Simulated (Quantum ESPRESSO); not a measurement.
# Projected density-of-states run, with input and output: Zr (part 2 of 2)

Zr (P6₃/mmc, 2 atoms in the cell); Kohn-Sham DFT of a periodic cell, optB88-vdW, DFT+U, SSSP 1.3 efficiency PBE, no spin polarisation (Quantum ESPRESSO 7.5); cutoff 748.31 eV, 5×5×3 k-mesh, cold smearing of 0.2 eV. The structure derives from an entry of the Crystallography Open Database.

Geometry of the input (Å; fractional positions):
```
3.2320  0.0000  0.0000
-1.6160  2.7990  0.0000
0.0000  0.0000  5.1470
Zr 0.6667  0.3333  0.7500
Zr 0.3333  0.6667  0.2500
```

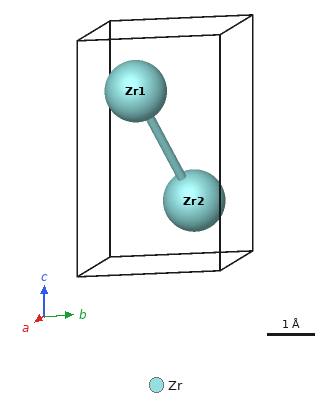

Fig. 1: The structure (ball-and-stick view of the cell of the calculation, seen slightly off an axis; atoms are numbered from 1 in the order of the input).

Log, continued
```
     iteration #  6     ecut=    55.00 Ry     beta= 0.30
     Davidson diagonalization with overlap
     ethr =  4.66E-05,  avg # of iterations =  1.0

     negative rho (up, down):  1.231E-01 0.000E+00

     total energy              =    -198.09983659 Ry
     estimated scf accuracy    <       0.00432522 Ry

     iteration #  7     ecut=    55.00 Ry     beta= 0.30
     Davidson diagonalization with overlap
     ethr =  1.80E-05,  avg # of iterations =  1.2

     negative rho (up, down):  1.233E-01 0.000E+00

     total energy              =    -198.10123671 Ry
     estimated scf accuracy    <       0.00091671 Ry

     iteration #  8     ecut=    55.00 Ry     beta= 0.30
     Davidson diagonalization with overlap
     ethr =  3.82E-06,  avg # of iterations =  2.4

     negative rho (up, down):  1.232E-01 0.000E+00

     total energy              =    -198.10203034 Ry
     estimated scf accuracy    <       0.00012810 Ry

     iteration #  9     ecut=    55.00 Ry     beta= 0.30
     Davidson diagonalization with overlap
     ethr =  5.34E-07,  avg # of iterations =  1.0

     negative rho (up, down):  1.232E-01 0.000E+00

     total energy              =    -198.10211413 Ry
     estimated scf accuracy    <       0.00014465 Ry

     iteration # 10     ecut=    55.00 Ry     beta= 0.30
     Davidson diagonalization with overlap
     ethr =  5.34E-07,  avg # of iterations =  1.1

     negative rho (up, down):  1.232E-01 0.000E+00

     total energy              =    -198.10221950 Ry
     estimated scf accuracy    <       0.00003668 Ry

     iteration # 11     ecut=    55.00 Ry     beta= 0.30
     Davidson diagonalization with overlap
     ethr =  1.53E-07,  avg # of iterations =  2.0

     negative rho (up, down):  1.232E-01 0.000E+00

     total energy              =    -198.10229693 Ry
     estimated scf accuracy    <       0.00000723 Ry

     iteration # 12     ecut=    55.00 Ry     beta= 0.30
     Davidson diagonalization with overlap
     ethr =  3.01E-08,  avg # of iterations =  1.1

     negative rho (up, down):  1.232E-01 0.000E+00

     total energy              =    -198.10230673 Ry
     estimated scf accuracy    <       0.00000325 Ry

     iteration # 13     ecut=    55.00 Ry     beta= 0.30
     Davidson diagonalization with overlap
     ethr =  1.35E-08,  avg # of iterations =  1.0

     negative rho (up, down):  1.232E-01 0.000E+00

     total energy              =    -198.10231086 Ry
     estimated scf accuracy    <       0.00000143 Ry

     iteration # 14     ecut=    55.00 Ry     beta= 0.30
     Davidson diagonalization with overlap
     ethr =  5.94E-09,  avg # of iterations =  1.0

     negative rho (up, down):  1.232E-01 0.000E+00

     total energy              =    -198.10231195 Ry
     estimated scf accuracy    <       0.00000083 Ry

     iteration # 15     ecut=    55.00 Ry     beta= 0.30
     Davidson diagonalization with overlap
     ethr =  3.45E-09,  avg # of iterations =  1.2

     negative rho (up, down):  1.232E-01 0.000E+00

     total energy              =    -198.10231406 Ry
     estimated scf accuracy    <       0.00000039 Ry

     iteration # 16     ecut=    55.00 Ry     beta= 0.30
     Davidson diagonalization with overlap
     ethr =  1.61E-09,  avg # of iterations =  1.0

     negative rho (up, down):  1.232E-01 0.000E+00

     total energy              =    -198.10231450 Ry
     estimated scf accuracy    <       0.00000031 Ry

     iteration # 17     ecut=    55.00 Ry     beta= 0.30
     Davidson diagonalization with overlap
     ethr =  1.27E-09,  avg # of iterations =  1.0

     negative rho (up, down):  1.232E-01 0.000E+00

     total energy              =    -198.10231421 Ry
     estimated scf accuracy    <       0.00000014 Ry

     iteration # 18     ecut=    55.00 Ry     beta= 0.30
     Davidson diagonalization with overlap
     ethr =  5.81E-10,  avg # of iterations =  2.0

     negative rho (up, down):  1.232E-01 0.000E+00

     total energy              =    -198.10231504 Ry
     estimated scf accuracy    <       0.00000003 Ry

     iteration # 19     ecut=    55.00 Ry     beta= 0.30
     Davidson diagonalization with overlap
     ethr =  1.26E-10,  avg # of iterations =  1.2

     negative rho (up, down):  1.232E-01 0.000E+00

     total energy              =    -198.10231507 Ry
     estimated scf accuracy    <          9.5E-09 Ry

     iteration # 20     ecut=    55.00 Ry     beta= 0.30
     Davidson diagonalization with overlap
     ethr =  3.95E-11,  avg # of iterations =  1.4

     negative rho (up, down):  1.232E-01 0.000E+00

     total energy              =    -198.10231508 Ry
     estimated scf accuracy    <          3.4E-09 Ry

     iteration # 21     ecut=    55.00 Ry     beta= 0.30
     Davidson diagonalization with overlap
     ethr =  1.42E-11,  avg # of iterations =  1.1

     negative rho (up, down):  1.232E-01 0.000E+00

     total energy              =    -198.10231508 Ry
     estimated scf accuracy    <          1.4E-09 Ry

     iteration # 22     ecut=    55.00 Ry     beta= 0.30
     Davidson diagonalization with overlap
     ethr =  5.88E-12,  avg # of iterations =  1.1

     negative rho (up, down):  1.232E-01 0.000E+00

     total energy              =    -198.10231508 Ry
     estimated scf accuracy    <          7.2E-10 Ry

     iteration # 23     ecut=    55.00 Ry     beta= 0.30
     Davidson diagonalization with overlap
     ethr =  3.01E-12,  avg # of iterations =  1.0

     negative rho (up, down):  1.232E-01 0.000E+00

     End of self-consistent calculation

     =================== HUBBARD OCCUPATIONS ===================
     ------------------------ ATOM    1 ------------------------
     Tr[ns(  1)] =   4.83592
     eigenvalues:
       0.444  0.444  0.509  0.511  0.511
     eigenvectors (columns):
       0.000 -0.000 -1.000 -0.007  0.004
       0.322 -0.947  0.000 -0.000 -0.000
      -0.947 -0.322 -0.000 -0.000  0.000
       0.000 -0.000 -0.002  0.720  0.694
       0.000  0.000  0.008 -0.694  0.720
     occupation matrix ns (before diag.):
       0.509 -0.000  0.000 -0.000  0.000
      -0.000  0.444  0.000 -0.000  0.000
       0.000  0.000  0.444  0.000  0.000
      -0.000 -0.000  0.000  0.511  0.000
       0.000  0.000  0.000  0.000  0.511
     ------------------------ ATOM    2 ------------------------
     Tr[ns(  2)] =   4.83592
     eigenvalues:
       0.444  0.444  0.509  0.511  0.511
     eigenvectors (columns):
      -0.000 -0.000  1.000  0.002 -0.011
      -0.646 -0.764 -0.000  0.000  0.000
      -0.764  0.646  0.000 -0.000  0.000
       0.000 -0.000 -0.001 -0.957 -0.289
       0.000  0.000  0.011 -0.289  0.957
     occupation matrix ns (before diag.):
       0.509 -0.000  0.000  0.000 -0.000
      -0.000  0.444 -0.000 -0.000  0.000
       0.000 -0.000  0.444  0.000  0.000
       0.000 -0.000  0.000  0.511 -0.000
      -0.000  0.000  0.000 -0.000  0.511

     Number of occupied Hubbard levels =    9.6718

          k = 0.0000 0.0000 0.0000 (  2177 PWs)   bands (ev):

   -34.7682 -34.6188 -13.3402 -12.4318 -12.4318 -12.3348 -12.2899 -12.2899
     8.5099  11.0029  14.8740  14.8742  14.9969  15.3668  15.5628  15.5630
    16.2995  16.2995  18.5407  18.5407  23.1798  24.6474

          k = 0.0000 0.0000 0.2093 (  2147 PWs)   bands (ev):

   -34.7304 -34.6561 -13.1015 -12.5999 -12.3963 -12.3963 -12.3254 -12.3254
     9.3750  10.8166  14.2297  14.4084  14.7125  14.7126  15.0816  15.0818
    17.3094  17.3094  18.5074  18.5074  24.0498  25.4242

          k = 0.0000 0.2309 0.0000 (  2155 PWs)   bands (ev):

   -34.7274 -34.5999 -13.2115 -12.6742 -12.5329 -12.5084 -12.3874 -12.3239
     9.5393  11.8207  13.6765  13.8863  14.8638  15.6094  15.6720  15.8824
    16.0795  16.4975  19.0062  20.8416  23.0480  26.4876

          k = 0.0000 0.2309 0.2093 (  2160 PWs)   bands (ev):

   -34.6885 -34.6254 -13.0664 -12.7430 -12.5816 -12.4622 -12.4321 -12.3700
    10.2991  11.7408  13.1641  13.8995  14.2737  15.0128  15.3863  15.8762
    17.1216  17.3154  18.5615  19.2476  24.7826  26.0965

          k = 0.0000 0.2309-0.2093 (  2160 PWs)   bands (ev):

   -34.6885 -34.6254 -13.0664 -12.7430 -12.5816 -12.4622 -12.4321 -12.3700
    10.2991  11.7408  13.1641  13.8995  14.2737  15.0128  15.3863  15.8762
    17.1216  17.3154  18.5615  19.2476  24.7826  26.0965

          k = 0.0000 0.4619 0.0000 (  2176 PWs)   bands (ev):

   -34.6534 -34.5815 -13.0600 -12.9616 -12.8943 -12.6215 -12.5306 -12.3859
    11.2312  11.6992  12.4425  13.7204  14.8628  15.1016  15.2652  18.2809
    18.4763  18.6289  19.3514  22.2596  22.9360  23.6913

          k = 0.0000 0.4619 0.2093 (  2162 PWs)   bands (ev):

   -34.6255 -34.5898 -13.1793 -13.0655 -12.6872 -12.5625 -12.5114 -12.4448
    11.1966  11.7504  12.8113  13.3675  14.9906  15.5496  15.6369  17.3373
    18.4334  18.4918  18.9471  19.9152  23.3331  24.6506

          k = 0.0000 0.4619-0.2093 (  2162 PWs)   bands (ev):

   -34.6255 -34.5898 -13.1793 -13.0655 -12.6872 -12.5625 -12.5114 -12.4448
    11.1966  11.7504  12.8113  13.3675  14.9906  15.5496  15.6369  17.3373
    18.4334  18.4918  18.9471  19.9152  23.3331  24.6506

          k = 0.2000 0.1155 0.0000 (  2155 PWs)   bands (ev):

   -34.7274 -34.5999 -13.2115 -12.6742 -12.5329 -12.5084 -12.3874 -12.3239
     9.5393  11.8207  13.6764  13.8863  14.8637  15.6095  15.6720  15.8825
    16.0795  16.4976  19.0062  20.8416  23.0480  26.4876

          k = 0.2000 0.1155 0.2093 (  2160 PWs)   bands (ev):

   -34.6885 -34.6254 -13.0664 -12.7430 -12.5816 -12.4622 -12.4321 -12.3700
    10.2991  11.7408  13.1641  13.8994  14.2737  15.0127  15.3864  15.8763
    17.1216  17.3154  18.5615  19.2476  24.7826  26.0965

          k = 0.2000 0.1155-0.2093 (  2160 PWs)   bands (ev):

   -34.6885 -34.6254 -13.0664 -12.7430 -12.5816 -12.4622 -12.4321 -12.3700
    10.2991  11.7408  13.1641  13.8994  14.2737  15.0127  15.3864  15.8763
    17.1216  17.3154  18.5615  19.2476  24.7826  26.0965

          k = 0.2000 0.3464 0.0000 (  2157 PWs)   bands (ev):

   -34.6685 -34.5825 -13.0186 -12.8791 -12.8601 -12.6007 -12.4923 -12.4597
    11.1373  12.6353  12.7978  12.8118  14.5461  14.8669  15.4714  16.7487
    17.8324  18.6418  19.0094  22.7505  23.4825  24.0314

          k = 0.2000 0.3464 0.2093 (  2165 PWs)   bands (ev):

   -34.6372 -34.5948 -13.0852 -12.9721 -12.6640 -12.6490 -12.4976 -12.4429
    11.5061  12.2924  13.1484  13.1548  14.2713  14.5378  15.3153  16.6685
    17.9163  18.5163  19.1095  20.1278  24.2311  25.5662

          k = 0.2000 0.3464-0.2093 (  2165 PWs)   bands (ev):

   -34.6372 -34.5948 -13.0852 -12.9721 -12.6640 -12.6490 -12.4976 -12.4429
    11.5061  12.2924  13.1484  13.1548  14.2713  14.5378  15.3153  16.6685
    17.9163  18.5163  19.1095  20.1278  24.2311  25.5662

          k = 0.2000 0.5774 0.0000 (  2174 PWs)   bands (ev):

   -34.6188 -34.5848 -13.0547 -12.8876 -12.8310 -12.7679 -12.6309 -12.5539
    12.1903  12.2256  12.2762  13.3686  14.4756  14.8037  15.6678  18.1953
    18.7145  18.9629  20.4256  20.9503  21.8386  24.0504

          k = 0.2000 0.5774 0.2093 (  2170 PWs)   bands (ev):

   -34.6019 -34.5850 -13.1413 -13.0678 -12.8041 -12.6652 -12.5568 -12.4793
    11.8613  12.4115  12.9204  13.5107  13.9274  14.7170  15.9277  17.0894
    18.3176  18.9370  20.6526  21.0520  23.6276  23.6799

          k = 0.2000 0.5774-0.2093 (  2170 PWs)   bands (ev):

   -34.6019 -34.5850 -13.1413 -13.0678 -12.8041 -12.6652 -12.5568 -12.4793
    11.8613  12.4115  12.9204  13.5107  13.9274  14.7170  15.9277  17.0894
    18.3176  18.9370  20.6526  21.0520  23.6276  23.6799

          k = 0.2000-0.3464 0.0000 (  2157 PWs)   bands (ev):

   -34.6685 -34.5825 -13.0186 -12.8791 -12.8601 -12.6007 -12.4923 -12.4596
    11.1373  12.6353  12.7979  12.8118  14.5461  14.8669  15.4714  16.7487
    17.8323  18.6418  19.0094  22.7505  23.4825  24.0312

          k = 0.2000-0.3464 0.2093 (  2165 PWs)   bands (ev):

   -34.6372 -34.5948 -13.0852 -12.9721 -12.6640 -12.6490 -12.4976 -12.4429
    11.5061  12.2924  13.1485  13.1548  14.2713  14.5379  15.3153  16.6685
    17.9163  18.5163  19.1095  20.1278  24.2311  25.5662

          k = 0.2000-0.3464-0.2093 (  2165 PWs)   bands (ev):

   -34.6372 -34.5948 -13.0852 -12.9721 -12.6640 -12.6490 -12.4976 -12.4429
    11.5061  12.2924  13.1485  13.1548  14.2713  14.5379  15.3153  16.6685
    17.9163  18.5163  19.1095  20.1278  24.2311  25.5662

          k = 0.2000-0.1155 0.0000 (  2155 PWs)   bands (ev):

   -34.7274 -34.5999 -13.2115 -12.6742 -12.5329 -12.5084 -12.3874 -12.3239
     9.5393  11.8207  13.6765  13.8863  14.8637  15.6095  15.6720  15.8825
    16.0795  16.4975  19.0062  20.8416  23.0480  26.4876

          k = 0.2000-0.1155 0.2093 (  2160 PWs)   bands (ev):

   -34.6885 -34.6254 -13.0664 -12.7430 -12.5816 -12.4622 -12.4321 -12.3700
    10.2991  11.7408  13.1641  13.8995  14.2737  15.0128  15.3863  15.8762
    17.1216  17.3154  18.5615  19.2476  24.7826  26.0965

          k = 0.2000-0.1155-0.2093 (  2160 PWs)   bands (ev):

   -34.6885 -34.6254 -13.0664 -12.7430 -12.5816 -12.4622 -12.4321 -12.3700
    10.2991  11.7408  13.1641  13.8995  14.2737  15.0128  15.3863  15.8762
    17.1216  17.3154  18.5615  19.2476  24.7826  26.0965

          k = 0.4000 0.2309 0.0000 (  2176 PWs)   bands (ev):

   -34.6534 -34.5815 -13.0600 -12.9616 -12.8943 -12.6215 -12.5306 -12.3859
    11.2311  11.6991  12.4425  13.7203  14.8628  15.1016  15.2652  18.2810
    18.4763  18.6289  19.3514  22.2596  22.9360  23.6913

          k = 0.4000 0.2309 0.2093 (  2162 PWs)   bands (ev):

   -34.6255 -34.5898 -13.1793 -13.0655 -12.6872 -12.5625 -12.5114 -12.4448
    11.1965  11.7503  12.8113  13.3674  14.9906  15.5497  15.6369  17.3373
    18.4334  18.4919  18.9471  19.9152  23.3331  24.6506

          k = 0.4000 0.2309-0.2093 (  2162 PWs)   bands (ev):

   -34.6255 -34.5898 -13.1793 -13.0655 -12.6872 -12.5625 -12.5114 -12.4448
    11.1965  11.7503  12.8113  13.3674  14.9906  15.5497  15.6369  17.3373
    18.4334  18.4919  18.9471  19.9152  23.3331  24.6506

          k = 0.4000 0.4619 0.0000 (  2174 PWs)   bands (ev):

   -34.6188 -34.5848 -13.0547 -12.8876 -12.8310 -12.7679 -12.6309 -12.5539
    12.1902  12.2255  12.2762  13.3686  14.4756  14.8037  15.6678  18.1953
    18.7145  18.9629  20.4256  20.9503  21.8386  24.0504

          k = 0.4000 0.4619 0.2093 (  2170 PWs)   bands (ev):

   -34.6020 -34.5850 -13.1413 -13.0678 -12.8041 -12.6652 -12.5568 -12.4793
    11.8612  12.4114  12.9204  13.5107  13.9274  14.7170  15.9277  17.0894
    18.3176  18.9370  20.6527  21.0520  23.6276  23.6799

          k = 0.4000 0.4619-0.2093 (  2170 PWs)   bands (ev):

   -34.6020 -34.5850 -13.1413 -13.0678 -12.8041 -12.6652 -12.5568 -12.4793
    11.8612  12.4114  12.9204  13.5107  13.9274  14.7170  15.9277  17.0894
    18.3176  18.9370  20.6527  21.0520  23.6276  23.6799

          k = 0.4000 0.6928 0.0000 (  2174 PWs)   bands (ev):

   -34.6188 -34.5848 -13.0547 -12.8876 -12.8310 -12.7679 -12.6309 -12.5539
    12.1902  12.2256  12.2762  13.3686  14.4756  14.8037  15.6678  18.1953
    18.7145  18.9629  20.4256  20.9503  21.8386  24.0504

          k = 0.4000 0.6928 0.2093 (  2170 PWs)   bands (ev):

   -34.6019 -34.5850 -13.1413 -13.0678 -12.8041 -12.6652 -12.5568 -12.4793
    11.8612  12.4115  12.9204  13.5107  13.9274  14.7170  15.9277  17.0894
    18.3176  18.9370  20.6527  21.0520  23.6276  23.6799

          k = 0.4000 0.6928-0.2093 (  2170 PWs)   bands (ev):

   -34.6019 -34.5850 -13.1413 -13.0678 -12.8041 -12.6652 -12.5568 -12.4793
    11.8612  12.4115  12.9204  13.5107  13.9274  14.7170  15.9277  17.0894
    18.3176  18.9370  20.6527  21.0520  23.6276  23.6799

          k = 0.4000-0.2309 0.0000 (  2176 PWs)   bands (ev):

   -34.6534 -34.5815 -13.0600 -12.9616 -12.8943 -12.6215 -12.5306 -12.3859
    11.2312  11.6992  12.4425  13.7204  14.8628  15.1016  15.2652  18.2809
    18.4763  18.6289  19.3514  22.2596  22.9360  23.6913

          k = 0.4000-0.2309 0.2093 (  2162 PWs)   bands (ev):

   -34.6255 -34.5898 -13.1793 -13.0655 -12.6872 -12.5625 -12.5114 -12.4448
    11.1966  11.7504  12.8113  13.3675  14.9906  15.5497  15.6369  17.3373
    18.4334  18.4918  18.9471  19.9152  23.3331  24.6506

          k = 0.4000-0.2309-0.2093 (  2162 PWs)   bands (ev):

   -34.6255 -34.5898 -13.1793 -13.0655 -12.6872 -12.5625 -12.5114 -12.4448
    11.1966  11.7504  12.8113  13.3675  14.9906  15.5497  15.6369  17.3373
    18.4334  18.4918  18.9471  19.9152  23.3331  24.6506

          k = 0.4000 0.0000 0.0000 (  2157 PWs)   bands (ev):

   -34.6685 -34.5825 -13.0186 -12.8791 -12.8601 -12.6007 -12.4923 -12.4597
    11.1373  12.6353  12.7977  12.8118  14.5461  14.8668  15.4714  16.7487
    17.8324  18.6418  19.0094  22.7505  23.4825  24.0313

          k = 0.4000 0.0000 0.2093 (  2165 PWs)   bands (ev):

   -34.6372 -34.5948 -13.0852 -12.9721 -12.6640 -12.6490 -12.4976 -12.4429
    11.5061  12.2923  13.1484  13.1548  14.2713  14.5378  15.3153  16.6685
    17.9163  18.5164  19.1095  20.1278  24.2311  25.5662

          k = 0.4000 0.0000-0.2093 (  2165 PWs)   bands (ev):

   -34.6372 -34.5948 -13.0852 -12.9721 -12.6640 -12.6490 -12.4976 -12.4429
    11.5061  12.2923  13.1484  13.1548  14.2713  14.5378  15.3153  16.6685
    17.9163  18.5164  19.1095  20.1278  24.2311  25.5662

     the Fermi energy is    14.0053 ev

!    total energy              =    -198.10231509 Ry
     estimated scf accuracy    <          3.1E-10 Ry
     smearing contrib. (-TS)   =      -0.00017580 Ry
     internal energy E=F+TS    =    -198.10213928 Ry

     The total energy is F=E-TS. E is the sum of the following terms:
     one-electron contribution =     -35.85863223 Ry
     hartree contribution      =      27.23822164 Ry
     xc contribution           =     -35.98406209 Ry
     ewald contribution        =    -154.13738060 Ry
     Hubbard energy            =       0.63971400 Ry

     convergence has been achieved in  23 iterations

     negative rho (up, down):  1.232E-01 0.000E+00

     Forces acting on atoms (cartesian axes, Ry/au):

     atom    1 type  1   force =     0.00000004   -0.00000151   -0.00000119
     atom    2 type  1   force =    -0.00000004    0.00000151    0.00000119

     Total force =     0.000003     Total SCF correction =     0.000006
     SCF correction compared to forces is large: reduce conv_thr to get better values

     Computing stress (Cartesian axis) and pressure

     negative rho (up, down):  1.232E-01 0.000E+00
          total   stress  (Ry/bohr**3)                   (kbar)     P=        4.33
   0.00008860   0.00000001  -0.00000000           13.03        0.00       -0.00
   0.00000001   0.00008860  -0.00000000            0.00       13.03       -0.00
  -0.00000000  -0.00000000  -0.00008891           -0.00       -0.00      -13.08

=------------------------------------------------------------------------------=
   JOB DONE.
=------------------------------------------------------------------------------=
```

Results in brief

```json
{"quantity": "outcome", "value": "converged"}
{"quantity": "space group (tolerance 0.01 Å)", "value": "P6₃/mmc (194)"}
{"quantity": "electrons treated", "value": "24"}
{"quantity": "free energy", "value": "−2695.3193 eV"}
{"quantity": "Fermi energy", "value": "14.005 eV"}
{"quantity": "gap on the k-point mesh", "value": "none (metallic)"}
{"quantity": "pressure", "value": "0.43 GPa"}
{"quantity": "largest force (length of the vector)", "value": "under 0.001 eV/Å"}
{"quantity": "hardware", "value": "1 thread of Arm Neoverse V1, 24 GiB of memory available, shared host"}
{"quantity": "wall time", "value": "5.4 min"}
{"quantity": "peak memory", "value": "0.24 GiB"}
```

Notes

The record of the run, not the program, notes: potentials made for another functional. Notes on the run: SCF correction compared to forces is large; negative rho. Points of doubt noted for this run: coarse mesh; potentials made for another functional.
